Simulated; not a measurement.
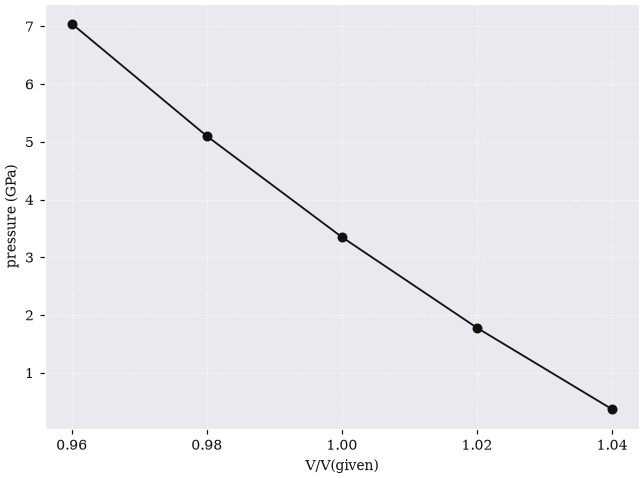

The figure shows the pressure against V/V(given) for GdSe, space group Fm-3m (No. 225).

The given structure:
```
Gd Se
1.0
     0.00000    2.88550    2.88550
     2.88550    0.00000    2.88550
     2.88550    2.88550    0.00000
Gd Se
1 1
Direct
  0.00000 0.00000 0.00000
  0.50000 0.50000 0.50000
```

How it was computed, with an electronic-structure code: periodic Kohn-Sham DFT of a crystal at fixed atoms, scaled to the stated factor times the given cell; pressure positive in compression. Level: PBE, collinear spin. The state reached is ferromagnetic.

- method: frozen-core PAW
- relativity: scalar
- k mesh: 12×12×12
- occupations: Fermi–Dirac
- smearing width: 0.05 eV
- wave cutoff: 420 eV
- PAW set: soft_2

V(given) is 24.02 Å³/atom.

From this curve and the settings, what does the calculation give for the cell moment at the same points?

The cell moment stays at about 6.799 μB.

| V/V(given) | cell moment (μB) |
| --- | --- |
| 0.96 | 6.803 |
| 0.98 | 6.801 |
| 1.00 | 6.799 |
| 1.02 | 6.797 |
| 1.04 | 6.794 |

Caveats: no spin-orbit coupling on heavy atoms; open f shell, the state may not be the lowest; the volumes run don't bracket the minimum of the energy, so any equilibrium value is extrapolated.

Cost: 5 timed runs behind this (inputs of 2 atoms) took 19 to 34 s of wall time each (median 20 s), on one thread of Arm Neoverse V1. Launch command: `dft run input.yaml --threads 1 --pin off --max-ram 3072MiB --backend cpu --events-out ev --progress --plain --runs-dir out`. The hosts were shared, and the program was a development build.
